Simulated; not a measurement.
# TaN: 7 runs along one coordinate

System: TaN (Cm, 2 atoms in the cell).
Method: DFT r2SCAN, scalar-relativistic, plane waves, PAW, no spin polarisation.

The 7 runs differ only in the geometry, by a shift of atoms along one path in a fixed cell. The shift s is measured from run 4: Ta1 moves along the Cartesian direction (0.00, −0.76, −0.65). The structure derives from an entry of the Crystallography Open Database.

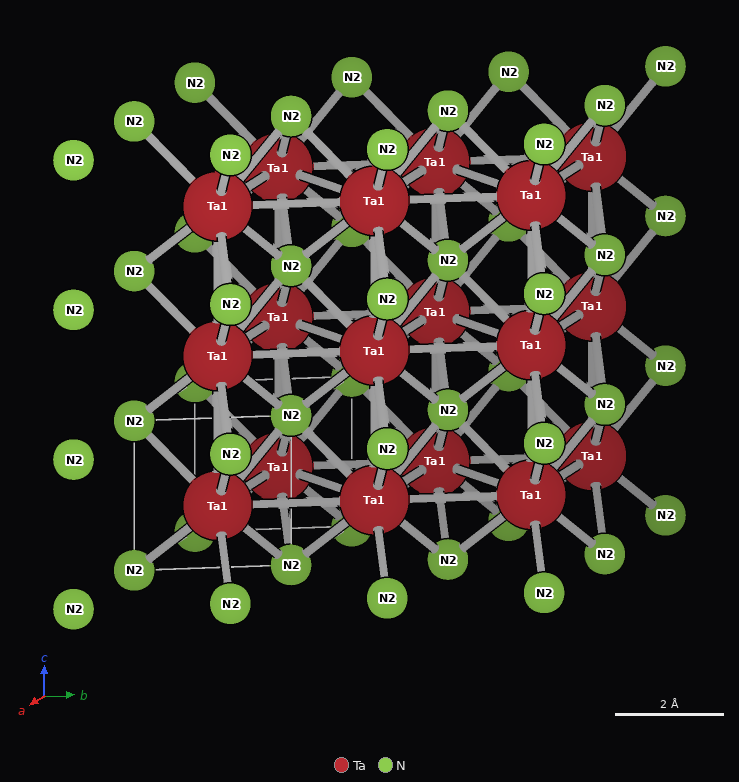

Figure 1. The structure of run 4 (ball-and-stick view of the cell of the calculation, repeated 2 × 3 × 3, seen slightly off an axis; atoms are numbered from 1 in the order of the input).

### Input of run 4
```yaml
crystal:
  lattice:
    - [2.9379988584, 0.0, 0.0]
    - [-1.4689994292, 2.5443816477, 0.0]
    - [0.0, 0.0, 2.883]
  atoms:
    - { symbol: Ta, position: [0.3295897449, 0.6591794897, 0.4943846173] }
    - { symbol: "N", position: [0.0, 0.0, 0.0] }
basis:
  ecutwfc: 500
kpoints:
  mp_grid: { grid: [18, 18, 16] }
hamiltonian:
  xc: r2scan
scf:
  occupations: { method: gaussian, width: 0.15 }
output:
  forces: true
  stress: true
  eigenvalues: true
```

Command:
```bash
dft run input.yaml --threads 1 --pin off --max-ram 2560MiB --backend cpu --events-out ev --progress --plain --runs-dir out
```

Lattice vectors (Å) and fractional positions of run 4:
```
   2.937999    0.000000    0.000000
  -1.468999    2.544382    0.000000
   0.000000    0.000000    2.883000
Ta  0.329590  0.659179  0.494385
N   0.000000  0.000000  0.000000
```

Run 5 differs from it as follows:
```diff
-    - { symbol: Ta, position: [0.3295897449, 0.6591794897, 0.4943846173] }
+    - { symbol: Ta, position: [0.3258461564, 0.6516923128, 0.4887692346] }
```

### Results, with one run withheld

```tsv
run	shift s of Ta1 (Å)	free energy per atom, from the lowest run given (meV)	pressure (GPa)	force along the path (eV/Å)
1	−0.1000	17.17	0.71	1.029
2	−0.0750	6.44	0.18	0.687
3	−0.0500	0.00	−0.13	0.344
4	0.0000	0.01	−0.13	−0.347
5	0.0250	?	?	?
6	0.0625	24.77	1.10	−1.246
7	0.0750	33.14	1.51	−1.434
```

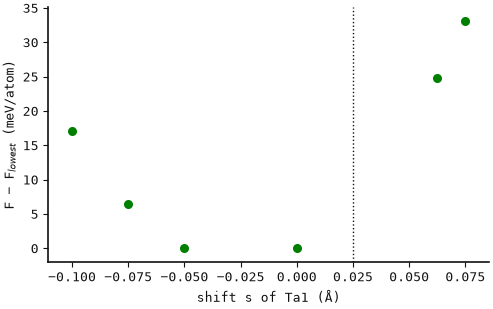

Figure 2. Free energy per atom of the runs given; the dotted line marks run 5.

Estimate the energy of run 5 from the others.

A cubic polynomial in the coordinate, fitted to the 6 runs given, misses them by at most 0.02 meV per atom. With x = s + 0.0146, it reads F = −1.8017 + 72.259 x + 3493.9 x² + 556.9 x³ (meV per atom). At run 5 it gives 6.57 meV per atom, and the run itself gives 6.55. The slope of the fit gives a force −dF/ds of −0.703 eV/Å along the path (summed over the atoms that move), and the printed forces give −0.700 eV/Å. The fit has its minimum at s = −0.0250 Å.

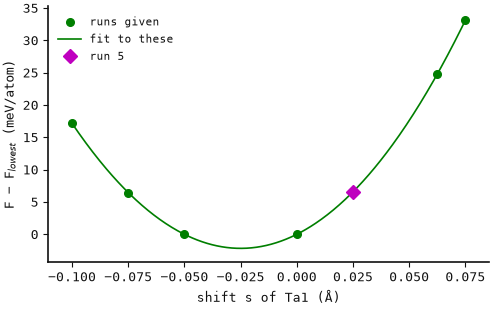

Figure 3. The fit and the withheld run.

### Output, shortened to warnings, some set-up lines, iterations and results (run 5)
```
Basis set: ecut = 500 eV, 551 PW (Γ), exchange–correlation on 96×96×96 points (64 copies of the dense FFT grid, shifted against one another)
Symmetry: 2 space group operations
k-points: 1379 of 5184 (time reversal used)
Initial density: superposition of atomic densities (neutral atoms: chi_scale 0, normalization atom), corrected by the library's trained network
[...]
SCF iter   1: F=—  HF=-10331.684297 eV  |F-HF|=—  |Δ(HF+E_count)|=         —  Δρ=1.11e-2  dr2=9.24e-3  dr2_τ=1.21e-1  ethr=1.77e-3  ⟨swp⟩=5.6  Hψ=94510  notcnv=0
SCF iter   2: F=—  HF=-10331.783353 eV  |F-HF|=—  |Δ(HF+E_count)|=   9.91e-2  Δρ=8.59e-3  dr2=8.61e-3  dr2_τ=6.16e-4  ethr=5.13e-5  ⟨swp⟩=2.1  Hψ=42798  notcnv=0
SCF iter   3: F=—  HF=-10331.787300 eV  |F-HF|=—  |Δ(HF+E_count)|=   3.95e-3  Δρ=4.61e-3  dr2=3.47e-3  dr2_τ=5.10e-4  ethr=4.78e-5  ⟨swp⟩=2.0  Hψ=24771  notcnv=0
SCF iter   4: F=—  HF=-10331.787135 eV  |F-HF|=—  |Δ(HF+E_count)|=   1.65e-4  Δρ=2.70e-3  dr2=1.58e-3  dr2_τ=1.03e-4  ethr=1.93e-5  ⟨swp⟩=1.9  Hψ=22780  notcnv=0
SCF iter   5: F=—  HF=-10331.786912 eV  |F-HF|=—  |Δ(HF+E_count)|=   2.23e-4  Δρ=4.99e-4  dr2=5.16e-5  dr2_τ=3.64e-6  ethr=8.78e-6  ⟨swp⟩=2.1  Hψ=22021  notcnv=0
SCF iter   6: F=—  HF=-10331.786909 eV  |F-HF|=—  |Δ(HF+E_count)|=   2.75e-6  Δρ=4.51e-5  dr2=4.63e-7  dr2_τ=5.60e-8  ethr=2.87e-7  ⟨swp⟩=2.0  Hψ=24427  notcnv=0
SCF iter   7: F=-10331.786909 eV  HF=-10331.786909 eV  |F-HF|=2.27e-9  |Δ(HF+E_count)|=   4.30e-8  Δρ=1.37e-5  dr2=2.99e-8  dr2_τ=3.26e-9  ethr=5.56e-10  ⟨swp⟩=6.2  Hψ=88810  …
SCF 1 converged in 7 iterations: F = -10331.786909 eV  dr2 = 2.99e-8
SCF converged after 7 iterations
Free energy (F): -10331.786909 eV
Harris-Foulkes:  -10331.786909 eV  (|F-HF|=2.27e-9)
Internal energy: -10331.786375 eV  (E = F + TS)
E sigma→0 (E₀):  -10331.786642 eV
Entropy (-TS):   -0.000534 eV (-0.267 meV/atom)
Fermi energy:    20.198062 eV
--- Per-component energies (eV) ---
  E_band       = -68.272927
  E_kinetic    = 501.410107
  E_local      = -604.332652  (includes V_loc(G=0)·N_el)
  E_nonlocal   = 59.458625
  E_hartree    = 204.265563
  E_xc         = -265.845007
  E_vxc        = -308.554583  (∫ρ·V_xc dr)
  E_paw        = -8552.179423  (= ΣΔE_a)
  E_vpaw       = -140.614796  (= ΣTr[D̂ρ^β])
  E_aug_tail   = 0.000086  (compensation charges beyond the density's cutoff)
  E_vtau       = 15.828354  (kinetic-family band-sum trace: ∫τ·v_τ [+ j·A + Jᵃ·Aᵃ] dr)
  E_ewald      = -1673.777829
  E_core_change = -0.785845  (= ΣΔE_core)
  E_smearing   = -0.000534  (= −TS)
  E_closure    = 0.000000  (closes the sum)
  Σ components = -10331.786909   (vs F -10331.786909, Δ=0.00e0)
--- Forces (eV/Å), atoms counted from 1 ---
  atom   1  Ta     0.00000000     0.52096012     0.46852724
  atom   2  N      0.00000000    -0.52095190    -0.46850077
  max |Σ_I F_I| component: 2.65e-5 eV/Å
--- Stress (GPa, compression-positive) ---
       -0.632794       0.000000       0.000000
        0.000000       0.330594       0.466836
        0.000000       0.466841       0.881072
  P = ⅓ Tr σ = 0.1930 GPa (1.930 kbar)
```

Notes: Spin–orbit coupling is left out, which matters for Ta.

Timing: 7 timed runs behind this (r2SCAN single point; inputs of 2 atoms) took 81 to 82 s of wall time each (median 82 s), on one thread of Arm Neoverse V1. The hosts were shared, so the times are rough. The program was a development build.
